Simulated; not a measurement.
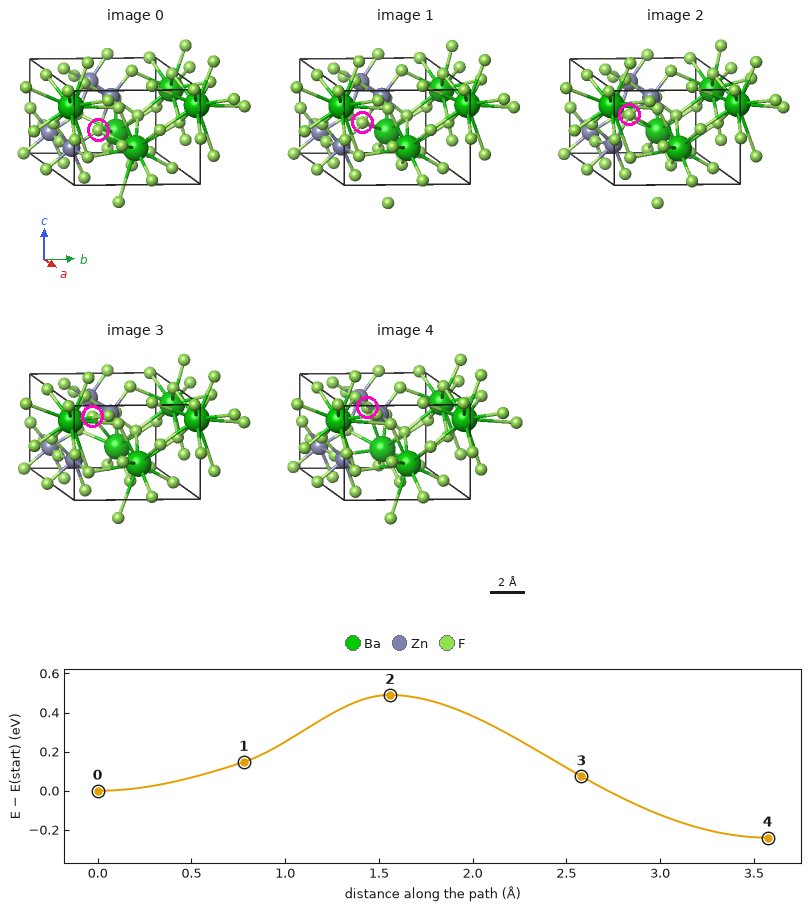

A nudged-elastic-band calculation for a defect cell of composition Ba$_{4}$Zn$_{4}$F$_{15}$ with an F vacancy (23 atoms in the cell). Images are numbered from 0 (start) to 4 (end). Style: ball-and-stick. Shown: the simulation cell (origin moved), slightly off an axis. The moving atom is ringed, with any periodic copies. Bonds to atoms that aren't drawn are left out.

All numbers below come from DFT, PAW plane waves, PBEsol. Set-up: plane-wave cutoff 420 eV; k-point mesh 2 × 2 × 3; cold smearing 0.15 eV; 3 movable images; climbing image; force threshold 0.1 eV/Å; iteration limit 40.

Q: Read off the barrier and say what moves.

A: It is a vacancy jump: a nearby atom moves into the empty site and leaves its own site empty. An F atom travels furthest, 2.73 Å from end to end, along [−3 1 3], on a path that bends up to 0.50 Å away from the straight line. At the highest image its nearest neighbour (Zn) is 2.00 Å away, against 1.97 Å at the start, and the surrounding atoms stand up to 0.43 Å off the mean of their end positions. The highest point, image 2, lies 0.49 eV above the start and 0.73 eV above the end; the end is at −0.24 eV relative to the start. The band converged in 10 iterations. The largest component of the band force went from 9.9 to 0.088 eV/Å. The climbing image converged on the top of the path. Its curvatures weren't checked. The force threshold of 0.1 eV/Å is loose, so the barrier is approximate.

Limits of the set-up: the cell has an odd number of electrons but was run without spin polarisation; the k-point mesh may be coarse for a cell with partly filled bands; the periodic images lie only 5.8 Å apart, so the values are limited by the cell's size.

Cost: 11 min on 4 threads of Arm Neoverse V1 (shared host), peak memory 2 GiB.
